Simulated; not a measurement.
# Band-structure calculation, with input and output: YbFe$_{2}$ (part 1 of 2)

System: YbFe$_{2}$ (6 atoms in the cell).
Method: DFT, PBE, all-electron LAPW, scalar-relativistic, spin-polarised.

The structure derives from an entry of the Crystallography Open Database. Figures and captions count atoms from 1; the log counts them from 0 in places.

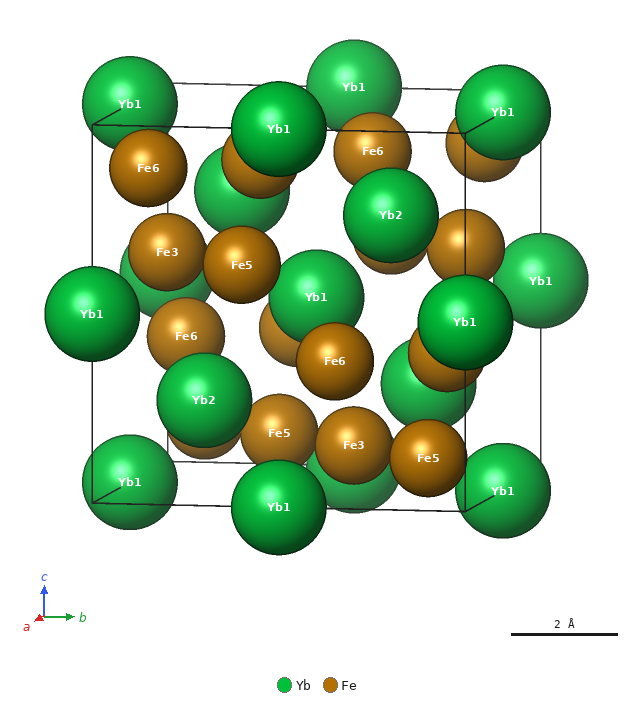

*The structure (spheres-only view of the cell 4 times as large as that of the calculation, set on its symmetry axes, seen slightly off an axis; atoms are numbered from 1 in the order of the input).*

## Input
```yaml
crystal:
  lattice:
    - [0.0, 3.6155, 3.6155]
    - [3.6155, 0.0, 3.6155]
    - [3.6155, 3.6155, 0.0]
  atoms:
    - { symbol: Yb, position: [0.5, 0.5, 0.5] }
    - { symbol: Yb, position: [0.75, 0.75, 0.75] }
    - { symbol: Fe, position: [0.125, 0.125, 0.125], spin: 3.0 }
    - { symbol: Fe, position: [0.625, 0.125, 0.125], spin: 3.0 }
    - { symbol: Fe, position: [0.125, 0.125, 0.625], spin: 3.0 }
    - { symbol: Fe, position: [0.125, 0.625, 0.125], spin: 3.0 }
magnetization:
  spin_polarized: true
kpoints:
  mp_grid: { grid: [7, 7, 7] }
  band_path:
    path:
      - [0.0, 0.0, 0.0]
      - [0.5, 0.0, 0.5]
      - [0.625, 0.25, 0.625]
      - [0.375, 0.375, 0.75]
      - [0.0, 0.0, 0.0]
      - [0.5, 0.5, 0.5]
      - [0.5, 0.25, 0.75]
      - [0.5, 0.0, 0.5]
    npoints: 8
scf:
  occupations: { method: fermi_dirac, width: 0.05 }
hamiltonian:
  xc: pbe
  pseudopotentials: { kind: all_electron, lapw: { basis_error: 0.001 } }
output:
  forces: true
  stress: true
  eigenvalues: true
  populations: true
  dos: { projected: true, de: 0.2, e_range: [-14, 8] }
```

Hardware: 2 threads of an x86-64 CPU, shared host.

## What the program printed
```
Yb: projections on atomic orbitals take those of the free atom 1s2 2s2 2p6 3s2 3p6 3d10 4s2 4p6 4d10 4f14 5s2 5p6 5d0 6s2, of charge +0.00 (hamiltonian.pseudopotentials.projection_atoms)
Fe: projections on atomic orbitals take those of the free atom 1s2 2s2 2p6 3s2 3p6 3d6 4s2, of charge +0.00 (hamiltonian.pseudopotentials.projection_atoms)
LAPW: plane waves up to 8.681 Å⁻¹, error target 1.0e-3 eV per atom; small_component_spin mean_spin; Fe in spheres of 1.278 Å, 16 of its electrons in bands, Dirac shells []; Yb in spheres of 1.536 Å, 34 of its electrons in bands, Dirac shells [] (how accurate: hamiltonian.pseudopotentials.lapw.basis_error, Limitations)
Engine: dft, x86_64-unknown-linux-gnu
Pseudopotentials: kind: all_electron
Pseudopotential: Yb, LAPW, valence charge 34, lapw/all_electron/scalar/gaussian/Yb, Koelling and Harmon's equation, gaussian nucleus
Pseudopotential: Fe, LAPW, valence charge 16, lapw/all_electron/scalar/gaussian/Fe, Koelling and Harmon's equation, gaussian nucleus
Functional definition: PBE
  parameter kappa = 0.804
  parameter beta = 0.06672455060314922
  exchange = pbe_x(kappa = kappa, mu = beta*pi^2/3)
  correlation = pbe_c(beta = beta)
Crystal: 6 atoms, lattice volume = 94.522 Å³
Basis set: ecut = 287.1317410780459 eV, 1037 PW (Γ), exchange–correlation at level 2
Bands: 87, of which v1, the nominal top of the filled ones, is band 66 counted from 1 (65 counted from 0)
Symmetry: 48 space group operations
Space group: Fd-3m (ITA 227), of the structure as read, at distance tolerance 4.6e-5 Å
Magnetic group: BNS 227.128 (UNI 1630), of the structure as read, at distance tolerance 4.6e-5 Å
k-points: 20 of 343
Non-local potential: Yb, projectors of the file, none
Non-local potential: Fe, projectors of the file, none
Initial density: superposition of atomic densities (chi_scale 0.1, normalization cell)
Starting moments: Σ|m| = 12 μB on 4 of 6 sites
Initial wavefunctions: plane waves of lowest kinetic energy (no species holds an atomic orbital)
Functional: x = pbe(κ = 0.804, μ = 0.2195149727645171), c = pbe(β = 0.06672455060314922)
SCF iter   1: F=—  HF=-903646.122134 eV  |F-HF|=—  |Δ(HF+E_count)|=         —  Δρ=1.69e-1 (↑9.74e-2 ↓1.69e-1)  dr2=1.74e2  dr2_m=3.11e0  M=5.402 μB ∫|m|=5.697 μB  β_m=0.30  ethr=1.00e-1  ⟨swp⟩=2.0  Hψ=15320  notcnv=0
Mixer restart at iter 1: flushing history
preconditioner: auto → Kerker (q_TF=auto, 2.884 Å⁻¹)  [metal: Δε(μ)=0.001 eV  Ē_g=8.767 eV  σ=0.050 eV  W_gap=0.00  n_scr=50 (ndim 8)  ℏωp=33.3 eV  f_vac=0.000  D(μ)=57.49/eV (n_scr^D=1836)]
spin=Collinear: Kerker preconditioning applied to the charge; magnetization (m = ρ↑ − ρ↓) channel mixes plain (no charge-response kernel on spin).
SCF iter   2: F=—  HF=-903891.010766 eV  |F-HF|=—  |Δ(HF+E_count)|=    2.45e2  Δρ=1.61e-1 (↑9.60e-2 ↓1.61e-1)  dr2=1.88e2  dr2_m=1.63e0  M=14.581 μB ∫|m|=15.752 μB  β_m=0.23  ethr=1.00e-1  ⟨swp⟩=2.0  Hψ=10322  notcnv=0
iter 3 solved again at ethr=4.81e-3 eV; its pass at ethr=1.00e-1 eV (dr2=6.35e0 eV) is discarded
SCF iter   3: F=—  HF=-903694.945943 eV  |F-HF|=—  |Δ(HF+E_count)|=    1.96e2  Δρ=3.13e-2 (↑2.48e-2 ↓3.13e-2)  dr2=6.34e0  dr2_m=9.39e-2  M=8.992 μB ∫|m|=10.639 μB  β_m=0.24  ethr=4.81e-3  ⟨swp⟩=2.0  Hψ=17709  notcnv=0
SCF iter   4: F=—  HF=-903655.616711 eV  |F-HF|=—  |Δ(HF+E_count)|=    3.93e1  Δρ=2.09e-2 (↑1.98e-2 ↓2.09e-2)  dr2=2.36e0  dr2_m=7.64e-2  M=8.773 μB ∫|m|=9.976 μB  β_m=0.62  ethr=4.81e-3  ⟨swp⟩=2.1  Hψ=10335  notcnv=0
SCF iter   5: F=—  HF=-903623.978303 eV  |F-HF|=—  |Δ(HF+E_count)|=    3.16e1  Δρ=5.05e-2 (↑2.07e-2 ↓5.05e-2)  dr2=1.47e1  dr2_m=2.67e-1  M=7.687 μB ∫|m|=9.094 μB  β_m=0.57  ethr=1.79e-3  ⟨swp⟩=3.0  Hψ=11565  notcnv=0
SCF iter   6: F=—  HF=-903622.817708 eV  |F-HF|=—  |Δ(HF+E_count)|=         —  Δρ=3.41e-2 (↑4.48e-3 ↓3.41e-2)  dr2=4.33e0  dr2_m=2.08e-1  M=8.824 μB ∫|m|=10.401 μB  β_m=0.78  ethr=1.79e-3  ⟨swp⟩=2.0  Hψ=10393  notcnv=0
the basis was enlarged: its passes take 6.1 MiB over the memory plan, 2 of 2 planned eigensolver slots
SCF iter   7: F=—  HF=-903624.421972 eV  |F-HF|=—  |Δ(HF+E_count)|=    1.60e0  Δρ=6.12e-2 (↑1.31e-2 ↓6.12e-2)  dr2=1.53e1  dr2_m=5.89e-1  M=10.369 μB ∫|m|=12.018 μB  β_m=0.89  ethr=1.79e-3  ⟨swp⟩=2.0  Hψ=10381  notcnv=0  recentre
SCF iter   8: F=—  HF=-903671.046095 eV  |F-HF|=—  |Δ(HF+E_count)|=    4.66e1  Δρ=1.95e-1 (↑1.17e-1 ↓1.95e-1)  dr2=2.60e2  dr2_m=1.76e0  M=5.569 μB ∫|m|=6.359 μB  β_m=0.35  ethr=1.79e-3  ⟨swp⟩=2.7  Hψ=10449  notcnv=0
SCF iter   9: F=—  HF=-903622.725928 eV  |F-HF|=—  |Δ(HF+E_count)|=    4.83e1  Δρ=1.14e-2 (↑7.82e-3 ↓1.14e-2)  dr2=1.01e0  dr2_m=5.32e-3  M=6.613 μB ∫|m|=8.399 μB  β_m=0.45  ethr=1.79e-3  ⟨swp⟩=3.0  Hψ=11783  notcnv=0
SCF iter  10: F=—  HF=-903624.291118 eV  |F-HF|=—  |Δ(HF+E_count)|=    1.57e0  Δρ=2.01e-2 (↑5.57e-3 ↓2.01e-2)  dr2=1.86e0  dr2_m=4.64e-2  M=6.653 μB ∫|m|=8.500 μB  β_m=0.35  ethr=7.62e-4  ⟨swp⟩=2.0  Hψ=10348  notcnv=0
SCF iter  11: F=—  HF=-903622.747373 eV  |F-HF|=—  |Δ(HF+E_count)|=    1.54e0  Δρ=1.47e-2 (↑2.61e-3 ↓1.47e-2)  dr2=7.23e-1  dr2_m=3.64e-2  M=7.022 μB ∫|m|=8.679 μB  β_m=0.24  ethr=7.62e-4  ⟨swp⟩=2.0  Hψ=10184  notcnv=0
SCF iter  12: F=—  HF=-903622.348793 eV  |F-HF|=—  |Δ(HF+E_count)|=   3.99e-1  Δρ=1.05e-2 (↑1.99e-3 ↓1.05e-2)  dr2=2.92e-1  dr2_m=2.30e-2  M=7.146 μB ∫|m|=8.750 μB  β_m=0.16  ethr=5.48e-4  ⟨swp⟩=2.0  Hψ=9565  notcnv=0
SCF iter  13: F=—  HF=-903621.996323 eV  |F-HF|=—  |Δ(HF+E_count)|=         —  Δρ=2.92e-3 (↑6.60e-4 ↓2.92e-3)  dr2=3.15e-2  dr2_m=1.74e-3  M=7.470 μB ∫|m|=9.215 μB  β_m=0.16  ethr=2.21e-4  ⟨swp⟩=2.0  Hψ=9897  notcnv=0
Mixer restart at iter 13: flushing history
SCF iter  14: F=—  HF=-903621.950722 eV  |F-HF|=—  |Δ(HF+E_count)|=   4.56e-2  Δρ=1.69e-3 (↑6.56e-4 ↓1.69e-3)  dr2=9.73e-3  dr2_m=7.05e-4  M=7.444 μB ∫|m|=9.203 μB  β_m=0.22  ethr=2.38e-5  ⟨swp⟩=2.2  Hψ=10031  notcnv=0
SCF iter  15: F=—  HF=-903621.979801 eV  |F-HF|=—  |Δ(HF+E_count)|=   2.91e-2  Δρ=7.35e-4 (↑5.90e-4 ↓7.35e-4)  dr2=2.95e-3  dr2_m=1.06e-4  M=7.435 μB ∫|m|=9.208 μB  β_m=0.33  ethr=7.37e-6  ⟨swp⟩=3.0  Hψ=10637  notcnv=0
SCF iter  16: F=—  HF=-903622.046656 eV  |F-HF|=—  |Δ(HF+E_count)|=   6.69e-2  Δρ=6.57e-4 (↑5.47e-4 ↓6.57e-4)  dr2=2.40e-4  dr2_m=2.14e-4  M=7.400 μB ∫|m|=9.188 μB  β_m=0.67  ethr=2.24e-6  ⟨swp⟩=3.0  Hψ=10807  notcnv=0
SCF iter  17: F=—  HF=-903622.101822 eV  |F-HF|=—  |Δ(HF+E_count)|=   5.52e-2  Δρ=1.01e-3 (↑6.84e-4 ↓1.01e-3)  dr2=4.42e-4  dr2_m=4.84e-4  M=7.395 μB ∫|m|=9.175 μB  β_m=0.57  ethr=1.82e-7  ⟨swp⟩=3.0  Hψ=11339  notcnv=0
SCF iter  18: F=—  HF=-903622.129874 eV  |F-HF|=—  |Δ(HF+E_count)|=   2.81e-2  Δρ=7.67e-4 (↑3.28e-4 ↓7.67e-4)  dr2=5.73e-4  dr2_m=2.11e-4  M=7.358 μB ∫|m|=9.127 μB  β_m=0.33  ethr=1.82e-7  ⟨swp⟩=3.0  Hψ=11344  notcnv=0
SCF iter  19: F=—  HF=-903622.149222 eV  |F-HF|=—  |Δ(HF+E_count)|=   1.93e-2  Δρ=2.76e-4 (↑2.66e-4 ↓2.76e-4)  dr2=1.17e-4  dr2_m=3.74e-5  M=7.363 μB ∫|m|=9.108 μB  β_m=0.46  ethr=1.82e-7  ⟨swp⟩=3.0  Hψ=11238  notcnv=0
SCF iter  20: F=—  HF=-903622.179313 eV  |F-HF|=—  |Δ(HF+E_count)|=   3.01e-2  Δρ=1.76e-4 (↑1.07e-4 ↓1.76e-4)  dr2=4.29e-5  dr2_m=6.23e-6  M=7.339 μB ∫|m|=9.060 μB  β_m=0.96  ethr=8.86e-8  ⟨swp⟩=3.0  Hψ=11546  notcnv=0
SCF iter  21: F=—  HF=-903622.196116 eV  |F-HF|=—  |Δ(HF+E_count)|=   1.68e-2  Δρ=3.20e-4 (↑1.12e-4 ↓3.20e-4)  dr2=4.41e-4  dr2_m=1.40e-5  M=7.315 μB ∫|m|=9.007 μB  β_m=0.98  ethr=3.25e-8  ⟨swp⟩=3.0  Hψ=11586  notcnv=0  recentre
SCF iter  22: F=—  HF=-903622.197879 eV  |F-HF|=—  |Δ(HF+E_count)|=   1.76e-3  Δρ=1.59e-4 (↑5.85e-5 ↓1.59e-4)  dr2=1.04e-4  dr2_m=3.87e-6  M=7.317 μB ∫|m|=8.992 μB  β_m=0.99  ethr=3.25e-8  ⟨swp⟩=3.0  Hψ=11064  notcnv=0
SCF iter  23: F=—  HF=-903622.198467 eV  |F-HF|=—  |Δ(HF+E_count)|=   5.89e-4  Δρ=5.83e-5 (↑4.44e-5 ↓5.83e-5)  dr2=2.10e-5  dr2_m=8.21e-7  M=7.314 μB ∫|m|=8.980 μB  β_m=0.99  ethr=3.25e-8  ⟨swp⟩=3.0  Hψ=10581  notcnv=0
SCF iter  24: F=—  HF=-903622.198519 eV  |F-HF|=—  |Δ(HF+E_count)|=   5.11e-5  Δρ=1.62e-5 (↑8.71e-6 ↓1.62e-5)  dr2=2.57e-7  dr2_m=1.14e-7  M=7.315 μB ∫|m|=8.978 μB  β_m=0.85  ethr=1.59e-8  ⟨swp⟩=2.1  Hψ=10024  notcnv=0
SCF iter  25: F=—  HF=-903622.198536 eV  |F-HF|=—  |Δ(HF+E_count)|=   1.77e-5  Δρ=3.43e-6 (↑3.18e-6 ↓3.43e-6)  dr2=1.69e-8  dr2_m=6.63e-9  M=7.314 μB ∫|m|=8.975 μB  β_m=0.81  ethr=1.95e-10  ⟨swp⟩=3.0  Hψ=11578  notcnv=0
SCF iter  26: F=—  HF=-903622.198536 eV  |F-HF|=—  |Δ(HF+E_count)|=   1.28e-8  Δρ=3.40e-6 (↑1.48e-6 ↓3.40e-6)  dr2=2.62e-8  dr2_m=3.59e-9  M=7.314 μB ∫|m|=8.976 μB  β_m=0.81  ethr=1.28e-11  ⟨swp⟩=3.0  Hψ=11586  notcnv=0
SCF iter  27: F=—  HF=-903622.198537 eV  |F-HF|=—  |Δ(HF+E_count)|=   6.18e-7  Δρ=6.75e-7 (↑4.06e-7 ↓6.75e-7)  dr2=1.50e-9  dr2_m=5.37e-11  M=7.314 μB ∫|m|=8.975 μB  β_m=0.84  ethr=1.28e-11  ⟨swp⟩=3.0  Hψ=11401  notcnv=0
SCF iter  28: F=-903622.198537 eV  HF=-903622.198537 eV  |F-HF|=2.91e-9  |Δ(HF+E_count)|=   6.98e-9  Δρ=3.52e-7 (↑1.51e-7 ↓3.52e-7)  dr2=5.34e-10  dr2_m=2.12e-11  M=7.314 μB ∫|m|=8.975 μB  ethr=8.90e-12 (applied; sched 1.13e-12)  ⟨swp⟩=2.0  Hψ=10017  notcnv=0
SCF 1 converged in 28 iterations: F = -903622.198537 eV  dr2 = 5.34e-10
```

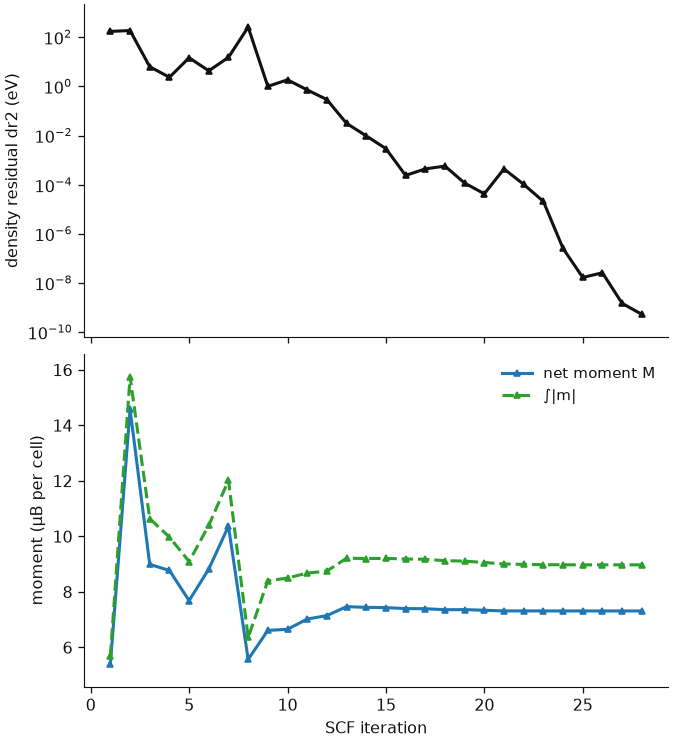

*Convergence of the self-consistent field: density residual dr2 and magnetic moment against the SCF iteration.*

The residual falls unevenly and jumps up by a factor of two or more 4 times on the way down. The net moment goes from 5.4 to 7.3 μB per cell, with excursions between 5.4 and 14.6 on the way.

```
NSCF: frozen V_eff on 57 k-points
SCF converged after 28 iterations
Magnetization: 7.3142 μB (69.6571 up, 62.3429 down)
Absolute magnetization: 8.9752 μB (∫|ρ↑−ρ↓|)
Spin contamination: 0.4347 ħ² per cell (⟨S²⟩ above its minimum at these occupations)
Per-site moments (μB) at R_I (Å): [(0.05858282440177476, 1.536467227989159), (0.05858282440177476, 1.536467227989159), (1.89494072946475, 1.27827226464224), (1.89494072946475, 1.27827226464224), (1.89494072946475, 1.27827226464224), (1.89494072946475, 1.27827226464224)]
Free energy (F): -903622.198537 eV
Harris-Foulkes:  -903622.198537 eV  (|F-HF|=2.91e-9)
Internal energy: -903622.077647 eV  (E = F + TS)
E sigma→0 (E₀):  -903622.138092 eV
Entropy (-TS):   -0.120890 eV (-20.148 meV/atom)
Fermi energy:    17.905556 eV
```

The run behind this (6 atoms in its input) took 2.9 min of wall time on 2 threads (processor not recorded). The program was a development build.
